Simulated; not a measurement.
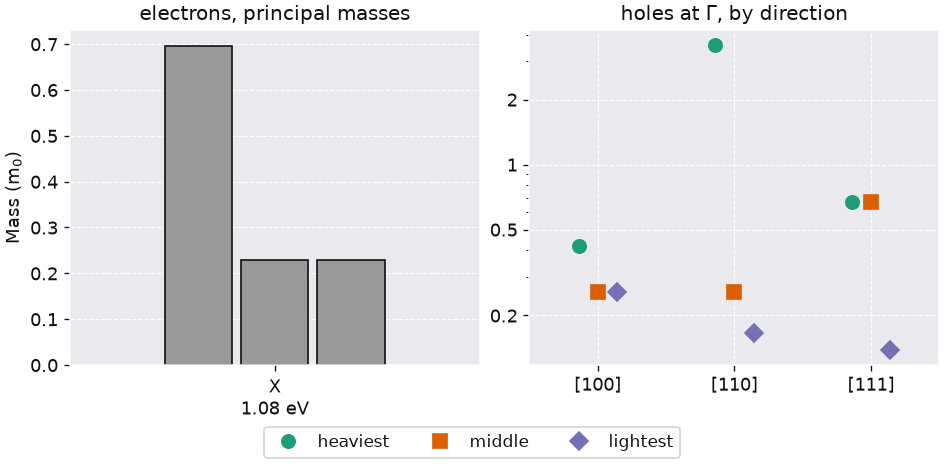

Effective masses at the band extrema of antifluorite-type Be₂C, space group Fm-3m, 3 atoms in the primitive cell, in a cell relaxed beforehand (cubic a = 4.311 Å), in units of the free-electron mass, from finite differences of the levels. Left, the three principal masses of each conduction valley, with its energy above the valence top; right, the masses of the bands that meet at the valence top.

Method: PBEsol, all-electron LAPW, no spin polarisation, no spin-orbit coupling, 10×10×10 k mesh.

Question: What are the masses of the lowest valley?

Answer: It lies at X, 1.08 eV above the valence top, with one mass of 0.696 and two of 0.23. Its 3 equivalent valleys give a density-of-states mass N^(2/3) (m1 m2 m3)^(1/3) = 0.691, and averaged over them a conductivity mass 3/(1/m1 + 1/m2 + 1/m3) = 0.296.

Question: How do the hole masses depend on direction?

Answer: Along [100] 0.42, 0.256 and 0.256; along [110] 3.57, 0.256 and 0.167; along [111] 0.672, 0.672 and 0.139.

LDA, GGA and most meta-GGA functionals understate gaps. Without spin-orbit coupling the bands that meet at the top aren't the heavy and light holes of experiment. An understated gap makes light masses too light.

A run of the calculation behind this (3 atoms in its input) took 2.9 s (wall time) on one thread of Intel Xeon 6975P-C (Granite Rapids), with a peak memory of 0.27 GiB. Command: `dft run input.yaml --threads 1 --pin off --max-ram 3072MiB --backend cpu --events-out ev --progress --plain --runs-dir out`. The host was shared, and the program was a development build.
